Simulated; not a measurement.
W15S32: single-point calculation (part 2 of 2)

Continued. System: W15S32 (defect cell, 47 atoms in the cell). Method: DFT, PBE, dispersion d3bj, plane waves, PAW, spin-polarised; cutoff 420 eV, 2×2×2 k-mesh, Gaussian smearing of 0.01 eV, collinear spins. The structure derives from a Materials Project entry.

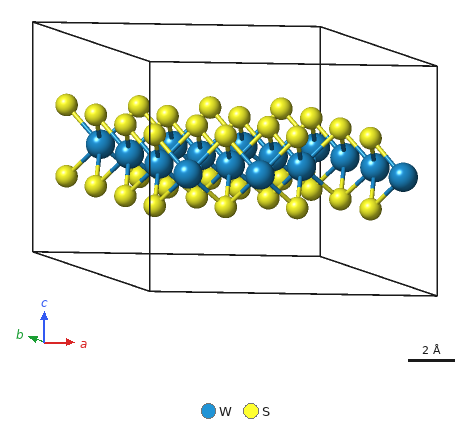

The input geometry (ball-and-stick view of the cell of the calculation, with the vacuum cut short, seen slightly off an axis). An atom can appear more than once, as a periodic image.

### Output, continued
```
--- Forces (eV/Å), atoms counted from 1 ---
  atom   1  W      0.00988896    -0.01443139    -0.00000002
  atom   2  W     -0.00460963    -0.00266836     0.00000000
  atom   3  W     -0.00754732     0.01577616    -0.00000002
  atom   4  W     -0.00988970    -0.01443069    -0.00000000
  atom   5  W     -0.00000025     0.00335146     0.00000001
  atom   6  W      0.00290667    -0.00167595     0.00000002
  atom   7  W     -0.01743902    -0.00134225     0.00000002
  atom   8  W      0.00460980    -0.00266790    -0.00000001
  atom   9  W     -0.00290648    -0.00167557     0.00000002
  atom  10  W      0.00000051     0.00532776     0.00000001
  atom  11  W     -0.00499362    -0.00288482    -0.00000003
  atom  12  W      0.00754691     0.01577673     0.00000002
  atom  13  W      0.01743953    -0.00134188     0.00000005
  atom  14  W      0.00499431    -0.00288506    -0.00000000
  atom  15  W      0.00000009     0.00575955    -0.00000001
  atom  16  S      0.00771175    -0.00444349     0.00359407
  atom  17  S     -0.00000076     0.00890717     0.00360946
  atom  18  S      0.00024210     0.00467239    -0.00108036
  atom  19  S      0.00417312    -0.00212930    -0.00108948
  atom  20  S      0.00742381     0.00428624     0.00047803
  atom  21  S     -0.00024237     0.00467287    -0.00108111
  atom  22  S      0.00000003    -0.00000096    -0.00239043
  atom  23  S      0.00392712    -0.00254400    -0.00108115
  atom  24  S     -0.00007068     0.00003795     0.00186951
  atom  25  S     -0.00417320    -0.00212908    -0.00108951
  atom  26  S     -0.00392667    -0.00254368    -0.00108043
  atom  27  S      0.00000028    -0.00008116     0.00187522
  atom  28  S      0.00000002    -0.00857645     0.00046392
  atom  29  S     -0.00771257    -0.00444306     0.00359536
  atom  30  S     -0.00742353     0.00428610     0.00047932
  atom  31  S      0.00007089     0.00003779     0.00187003
  atom  32  S      0.00771179    -0.00444345    -0.00359406
  atom  33  S     -0.00000074     0.00890720    -0.00360938
  atom  34  S      0.00024211     0.00467238     0.00108037
  atom  35  S      0.00417312    -0.00212929     0.00108950
  atom  36  S      0.00742382     0.00428623    -0.00047802
  atom  37  S     -0.00024238     0.00467287     0.00108111
  atom  38  S      0.00000004    -0.00000096     0.00239043
  atom  39  S      0.00392713    -0.00254400     0.00108115
  atom  40  S     -0.00007068     0.00003795    -0.00186951
  atom  41  S     -0.00417320    -0.00212908     0.00108951
  atom  42  S     -0.00392667    -0.00254367     0.00108042
  atom  43  S      0.00000028    -0.00008117    -0.00187522
  atom  44  S      0.00000001    -0.00857644    -0.00046392
  atom  45  S     -0.00771256    -0.00444305    -0.00359543
  atom  46  S     -0.00742353     0.00428607    -0.00047932
  atom  47  S      0.00007089     0.00003778    -0.00187003
  max |Σ_I F_I| component: 6.44e-6 eV/Å
--- Band table (eV; the first three rows and the last of 16) ---
  k-point 0 ↑: bands = ["-73.9679", "-73.9656", "-73.9656", "-73.9598", "-73.9597", "-73.9575", "-73.8281", "-73.8276", "-73.8212", "-73.8212", "-73.8200", "-73.8200", "-73.7598", "-73.7598", "-73.7594", "-38.4281", "-38.4106", "-38.4106", "-38.3387", "-38.3276", "-38.3276", "-38.2974", "-38.2824", "-38.2824", "-38.2235", "-38.2235", "-38.2182", "-38.2167", "-38.2084", "-38.2084", "-38.1892", "-38.1892", "-38.1798", "-38.1579", "-38.1445", "-38.1400", "-38.1400", "-38.1370", "-38.1370", "-38.0983",
      "-38.0906", "-38.0854", "-38.0698", "-38.0697", "-38.0697", "-38.0597", "-38.0597", "-38.0453", "-38.0453", "-38.0442", "-38.0442", "-38.0273", "-38.0175", "-38.0175", "-38.0142", "-38.0141", "-38.0133", "-37.9737", "-37.9513", "-37.9513", "-14.6257", "-13.7741", "-13.7717", "-13.7717", "-13.6666", "-13.6666", "-13.2097", "-13.0291", "-12.7423", "-12.7221", "-12.7221", "-12.6377", "-12.6377", "-12.5909", "-12.5909", "-12.5510", "-12.5497", "-12.5379", "-12.5379", "-12.4520",
      "-12.3006", "-12.2919", "-12.2919", "-12.2674", "-12.2674", "-12.2587", "-11.9608", "-11.8245", "-11.8244", "-11.8043", "-11.4142", "-11.4142", "-6.3317", "-6.3317", "-6.2959", "-6.1768", "-5.6061", "-5.6061", "-5.5857", "-5.5143", "-5.5143", "-5.4407", "-5.3987", "-5.3986", "-5.1845", "-5.1845", "-5.1718", "-5.1672", "-5.1672", "-5.1630", "-5.1198", "-5.0932", "-5.0932", "-4.9635", "-4.9518", "-4.7070", "-4.7070", "-4.4114", "-4.3312", "-4.3312",
      "-4.2436", "-4.2436", "-4.1909", "-4.1250", "-4.1250", "-4.0382", "-4.0214", "-4.0214", "-3.9843", "-3.7731", "-3.7297", "-3.7297", "-3.7057", "-3.6441", "-3.6441", "-3.5085", "-3.5085", "-3.4488", "-3.4488", "-3.3880", "-3.3804", "-3.3804", "-3.2202", "-3.1509", "-3.1509", "-3.1489", "-3.0820", "-3.0070", "-2.9566", "-2.9566", "-2.9419", "-2.9419", "-2.7610", "-2.5662", "-2.5016", "-2.5016", "-2.4986", "-2.4986", "-2.4809", "-2.0544",
      "-2.0544", "-2.0260", "-1.9804", "-1.8871", "-1.8668", "-1.8668", "-1.8027", "-1.8027", "-1.7826", "-1.7826", "-1.7423", "-1.7375", "-1.7022", "-1.6167", "-1.6167", "-1.5568", "-1.4530", "-1.4530", "-1.3545", "-1.3544", "-1.3502", "-1.3502", "-0.9433", "-0.9433", "-0.9229", "-0.8601", "-0.7807", "-0.7807", "-0.7606", "-0.7553", "-0.7163", "-0.7163", "-0.5678", "-0.5678", "-0.4812", "-0.4740", "-0.4740", "-0.2907", "-0.1167", "0.3723",
      "0.3723", "0.7279", "0.7279", "1.1250", "2.4025", "2.4327", "2.4386", "2.4386", "2.5064", "2.5064", "2.5132", "2.5677", "2.5677", "2.6409", "2.6409", "2.7155", "2.8016", "2.8352", "2.8352", "2.9110", "2.9110", "3.0137", "3.1235", "3.1235", "3.1866", "3.2230", "3.2230", "3.3184", "3.3184", "3.3509", "3.3512", "3.3512", "3.3796", "3.3796", "3.4810", "3.4810", "3.5021", "3.5259", "3.5537", "3.5566",
      "3.5566", "3.5615", "3.6337", "3.6485", "3.6485", "3.9452", "3.9452", "4.1748", "4.2000"]
  k-point 1 ↑: bands = ["-73.9679", "-73.9656", "-73.9656", "-73.9598", "-73.9597", "-73.9575", "-73.8281", "-73.8276", "-73.8212", "-73.8212", "-73.8200", "-73.8200", "-73.7598", "-73.7598", "-73.7594", "-38.4281", "-38.4106", "-38.4106", "-38.3387", "-38.3276", "-38.3276", "-38.2974", "-38.2824", "-38.2824", "-38.2235", "-38.2235", "-38.2182", "-38.2167", "-38.2084", "-38.2084", "-38.1892", "-38.1892", "-38.1798", "-38.1579", "-38.1445", "-38.1400", "-38.1400", "-38.1370", "-38.1370", "-38.0983",
      "-38.0906", "-38.0854", "-38.0698", "-38.0697", "-38.0697", "-38.0597", "-38.0597", "-38.0453", "-38.0453", "-38.0442", "-38.0442", "-38.0273", "-38.0175", "-38.0175", "-38.0142", "-38.0142", "-38.0133", "-37.9737", "-37.9513", "-37.9513", "-14.6257", "-13.7741", "-13.7717", "-13.7717", "-13.6666", "-13.6666", "-13.2097", "-13.0291", "-12.7423", "-12.7221", "-12.7221", "-12.6377", "-12.6377", "-12.5909", "-12.5909", "-12.5510", "-12.5497", "-12.5379", "-12.5379", "-12.4520",
      "-12.3006", "-12.2919", "-12.2919", "-12.2674", "-12.2674", "-12.2587", "-11.9608", "-11.8245", "-11.8244", "-11.8043", "-11.4142", "-11.4142", "-6.3317", "-6.3317", "-6.2959", "-6.1768", "-5.6061", "-5.6061", "-5.5857", "-5.5143", "-5.5143", "-5.4407", "-5.3987", "-5.3987", "-5.1845", "-5.1845", "-5.1718", "-5.1672", "-5.1672", "-5.1630", "-5.1198", "-5.0932", "-5.0932", "-4.9635", "-4.9518", "-4.7070", "-4.7070", "-4.4114", "-4.3312", "-4.3312",
      "-4.2436", "-4.2436", "-4.1909", "-4.1250", "-4.1250", "-4.0382", "-4.0214", "-4.0214", "-3.9843", "-3.7731", "-3.7297", "-3.7297", "-3.7057", "-3.6441", "-3.6441", "-3.5085", "-3.5085", "-3.4488", "-3.4488", "-3.3880", "-3.3804", "-3.3804", "-3.2202", "-3.1509", "-3.1509", "-3.1489", "-3.0820", "-3.0070", "-2.9566", "-2.9566", "-2.9419", "-2.9419", "-2.7610", "-2.5662", "-2.5016", "-2.5016", "-2.4986", "-2.4986", "-2.4809", "-2.0544",
      "-2.0544", "-2.0260", "-1.9804", "-1.8871", "-1.8668", "-1.8668", "-1.8027", "-1.8027", "-1.7826", "-1.7826", "-1.7423", "-1.7375", "-1.7022", "-1.6167", "-1.6167", "-1.5568", "-1.4530", "-1.4530", "-1.3545", "-1.3544", "-1.3502", "-1.3502", "-0.9433", "-0.9433", "-0.9229", "-0.8601", "-0.7807", "-0.7807", "-0.7606", "-0.7553", "-0.7163", "-0.7163", "-0.5678", "-0.5678", "-0.4812", "-0.4740", "-0.4740", "-0.2907", "-0.1167", "0.3723",
      "0.3723", "0.7279", "0.7279", "1.1250", "2.4025", "2.4327", "2.4386", "2.4386", "2.5064", "2.5064", "2.5132", "2.5677", "2.5677", "2.6409", "2.6409", "2.7155", "2.8016", "2.8352", "2.8352", "2.9110", "2.9110", "3.0137", "3.1235", "3.1235", "3.1867", "3.2230", "3.2230", "3.3183", "3.3183", "3.3509", "3.3512", "3.3512", "3.3796", "3.3796", "3.4810", "3.4810", "3.5021", "3.5259", "3.5537", "3.5566",
      "3.5566", "3.5615", "3.6337", "3.6485", "3.6485", "3.9452", "3.9452", "4.1748", "4.2000"]
  k-point 2 ↑: bands = ["-73.9678", "-73.9657", "-73.9656", "-73.9597", "-73.9597", "-73.9575", "-73.8280", "-73.8278", "-73.8212", "-73.8212", "-73.8200", "-73.8200", "-73.7598", "-73.7597", "-73.7595", "-38.4241", "-38.4052", "-38.4009", "-38.3533", "-38.3492", "-38.3222", "-38.2929", "-38.2689", "-38.2622", "-38.2433", "-38.2365", "-38.2172", "-38.2134", "-38.2096", "-38.2087", "-38.1891", "-38.1884", "-38.1872", "-38.1803", "-38.1725", "-38.1673", "-38.1389", "-38.1037", "-38.0980", "-38.0858",
      "-38.0810", "-38.0794", "-38.0695", "-38.0693", "-38.0601", "-38.0601", "-38.0600", "-38.0593", "-38.0531", "-38.0437", "-38.0304", "-38.0297", "-38.0174", "-38.0160", "-38.0147", "-38.0001", "-37.9991", "-37.9835", "-37.9814", "-37.9545", "-14.4436", "-14.3099", "-13.9349", "-13.7733", "-13.2253", "-13.1459", "-13.1002", "-13.0304", "-12.9693", "-12.9095", "-12.9004", "-12.7605", "-12.6869", "-12.5884", "-12.5609", "-12.5402", "-12.5137", "-12.4999", "-12.4539", "-12.4469",
      "-12.3845", "-12.3527", "-12.2882", "-12.2863", "-12.2483", "-12.1718", "-11.9971", "-11.8109", "-11.7863", "-11.7735", "-11.4114", "-11.4099", "-6.0799", "-6.0682", "-6.0061", "-5.9275", "-5.9235", "-5.8680", "-5.8615", "-5.7626", "-5.5641", "-5.5145", "-5.4974", "-5.4929", "-5.4683", "-5.3796", "-5.2775", "-5.2173", "-5.1523", "-5.1084", "-5.0882", "-4.9850", "-4.9246", "-4.9243", "-4.6635", "-4.5049", "-4.3686", "-4.3467", "-4.3421", "-4.3361",
      "-4.2802", "-4.2727", "-4.2481", "-4.2201", "-4.2196", "-4.2033", "-4.1628", "-4.1624", "-4.0320", "-3.9305", "-3.9137", "-3.7225", "-3.6921", "-3.4704", "-3.3890", "-3.3749", "-3.3614", "-3.3562", "-3.3340", "-3.3143", "-3.2845", "-3.2796", "-3.2686", "-3.2615", "-3.1751", "-3.1615", "-3.1134", "-3.0476", "-2.9557", "-2.9010", "-2.8632", "-2.7710", "-2.7622", "-2.6044", "-2.4571", "-2.3262", "-2.2487", "-2.2183", "-2.1864", "-2.1774",
      "-2.1484", "-2.1224", "-2.1056", "-2.0779", "-2.0186", "-1.9681", "-1.9338", "-1.9153", "-1.9119", "-1.9046", "-1.8256", "-1.8036", "-1.7979", "-1.7680", "-1.7486", "-1.5376", "-1.4671", "-1.4602", "-1.3857", "-1.3543", "-1.2114", "-1.1880", "-1.1273", "-1.0501", "-1.0352", "-1.0255", "-0.8722", "-0.7633", "-0.7554", "-0.5912", "-0.5505", "-0.5146", "-0.5061", "-0.4854", "-0.3608", "-0.3419", "-0.1984", "-0.1463", "-0.1144", "0.2213",
      "0.3785", "0.7314", "0.8256", "1.1402", "2.2267", "2.2754", "2.3040", "2.3186", "2.3678", "2.4244", "2.4333", "2.5380", "2.7019", "2.7347", "2.7377", "2.8210", "2.8347", "2.8468", "2.8654", "2.9397", "2.9523", "2.9581", "2.9763", "2.9781", "2.9815", "3.0013", "3.0363", "3.1244", "3.1564", "3.1576", "3.1938", "3.2288", "3.3993", "3.4331", "3.4813", "3.4823", "3.4884", "3.4919", "3.5094", "3.5871",
      "3.6539", "3.6635", "3.9699", "3.9834", "4.0065", "4.0493", "4.0755", "4.0836", "4.1126"]
  k-point 7 ↓: bands = ["-73.9679", "-73.9657", "-73.9656", "-73.9597", "-73.9597", "-73.9575", "-73.8280", "-73.8278", "-73.8212", "-73.8212", "-73.8200", "-73.8200", "-73.7598", "-73.7597", "-73.7595", "-38.4241", "-38.4052", "-38.4009", "-38.3533", "-38.3492", "-38.3222", "-38.2929", "-38.2689", "-38.2622", "-38.2432", "-38.2365", "-38.2172", "-38.2134", "-38.2097", "-38.2087", "-38.1891", "-38.1884", "-38.1872", "-38.1803", "-38.1725", "-38.1673", "-38.1389", "-38.1037", "-38.0980", "-38.0858",
      "-38.0810", "-38.0794", "-38.0695", "-38.0693", "-38.0601", "-38.0601", "-38.0600", "-38.0593", "-38.0531", "-38.0437", "-38.0304", "-38.0297", "-38.0174", "-38.0161", "-38.0147", "-38.0001", "-37.9991", "-37.9835", "-37.9813", "-37.9545", "-14.4436", "-14.3099", "-13.9349", "-13.7733", "-13.2253", "-13.1459", "-13.1002", "-13.0304", "-12.9693", "-12.9095", "-12.9004", "-12.7605", "-12.6869", "-12.5884", "-12.5609", "-12.5402", "-12.5137", "-12.4999", "-12.4539", "-12.4469",
      "-12.3845", "-12.3527", "-12.2882", "-12.2863", "-12.2483", "-12.1718", "-11.9971", "-11.8109", "-11.7863", "-11.7735", "-11.4114", "-11.4099", "-6.0799", "-6.0682", "-6.0061", "-5.9276", "-5.9235", "-5.8680", "-5.8615", "-5.7626", "-5.5641", "-5.5145", "-5.4974", "-5.4929", "-5.4683", "-5.3796", "-5.2775", "-5.2173", "-5.1523", "-5.1084", "-5.0882", "-4.9850", "-4.9246", "-4.9243", "-4.6635", "-4.5049", "-4.3686", "-4.3467", "-4.3421", "-4.3361",
      "-4.2802", "-4.2727", "-4.2481", "-4.2201", "-4.2196", "-4.2033", "-4.1628", "-4.1624", "-4.0320", "-3.9305", "-3.9137", "-3.7225", "-3.6921", "-3.4704", "-3.3890", "-3.3749", "-3.3614", "-3.3562", "-3.3340", "-3.3143", "-3.2845", "-3.2796", "-3.2686", "-3.2615", "-3.1751", "-3.1615", "-3.1134", "-3.0476", "-2.9557", "-2.9010", "-2.8632", "-2.7710", "-2.7622", "-2.6044", "-2.4571", "-2.3262", "-2.2487", "-2.2183", "-2.1864", "-2.1774",
      "-2.1484", "-2.1224", "-2.1056", "-2.0779", "-2.0186", "-1.9681", "-1.9338", "-1.9153", "-1.9119", "-1.9046", "-1.8256", "-1.8036", "-1.7979", "-1.7680", "-1.7486", "-1.5376", "-1.4671", "-1.4602", "-1.3857", "-1.3543", "-1.2114", "-1.1880", "-1.1273", "-1.0501", "-1.0352", "-1.0255", "-0.8722", "-0.7633", "-0.7554", "-0.5912", "-0.5505", "-0.5146", "-0.5061", "-0.4854", "-0.3608", "-0.3419", "-0.1984", "-0.1463", "-0.1144", "0.2213",
      "0.3785", "0.7314", "0.8256", "1.1402", "2.2267", "2.2754", "2.3040", "2.3187", "2.3678", "2.4244", "2.4334", "2.5380", "2.7019", "2.7347", "2.7378", "2.8210", "2.8348", "2.8468", "2.8654", "2.9397", "2.9523", "2.9581", "2.9762", "2.9781", "2.9814", "3.0013", "3.0363", "3.1244", "3.1564", "3.1576", "3.1937", "3.2288", "3.3993", "3.4331", "3.4812", "3.4823", "3.4884", "3.4919", "3.5094", "3.5871",
      "3.6539", "3.6635", "3.9699", "3.9834", "4.0065", "4.0492", "4.0755", "4.0836", "4.1126"]
```

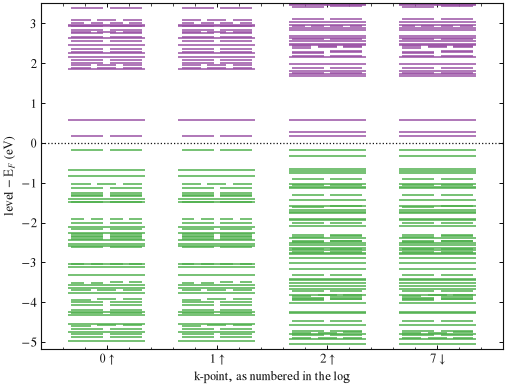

Kohn–Sham levels near the Fermi level (dotted) at the few k-points that the log prints; levels within 0.02 eV of each other stand side by side. Among these points the highest filled and lowest empty levels are 0.35 eV apart, which is the gap on the mesh.
